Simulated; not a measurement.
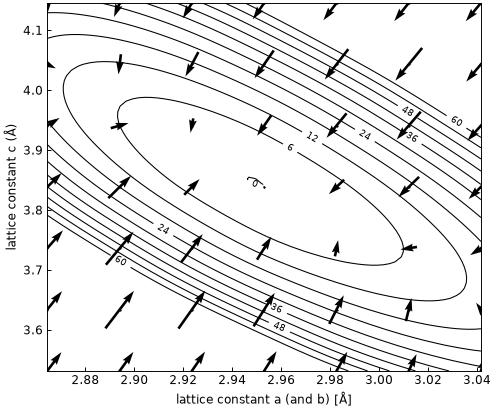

Energy landscape of HgPt (P4/mmm, No. 123; 2 atoms in the cell). 
- The energy is mapped over the lattice constants a and c of the conventional cell.
- First axis: lattice constant a (and b). Second axis: lattice constant c.
- Nothing is relaxed (symmetry fixes all fractional coordinates).
- Grid: 7 × 7 points.
- All energies are given in meV/atom relative to the lowest grid point.
- All numbers below come from DFT LDA, scalar-relativistic, plane waves, PAW. Settings: cutoff 420 eV, k-mesh 16×16×12 in the order of the run's cell vectors, gaussian smearing 0.15 eV, no spin polarisation.

In the figure: contour lines labelled in meV/atom (none above 60), dots at the grid points, arrows along the force (downhill), their lengths compressed. Between grid points the surface is interpolated. 

Question: What does the map say about the system?

Answer: The lowest grid point is at lattice constant a (and b) = 2.953 Å, lattice constant c = 3.839 Å. It is the only kind of minimum in the scanned range. The highest grid point, lattice constant a (and b) = 2.864 Å, lattice constant c = 3.531 Å, lies 261 meV/atom above the lowest. Round the minimum the valley is strongly tilted: raising lattice constant a (and b) shifts the best value of lattice constant c downwards (coupling k₁₂/√(k₁₁k₂₂) about 0.8).

The whole map (49 points run) took 7.7 min on 1 thread of Arm Neoverse V2, on a shared host.
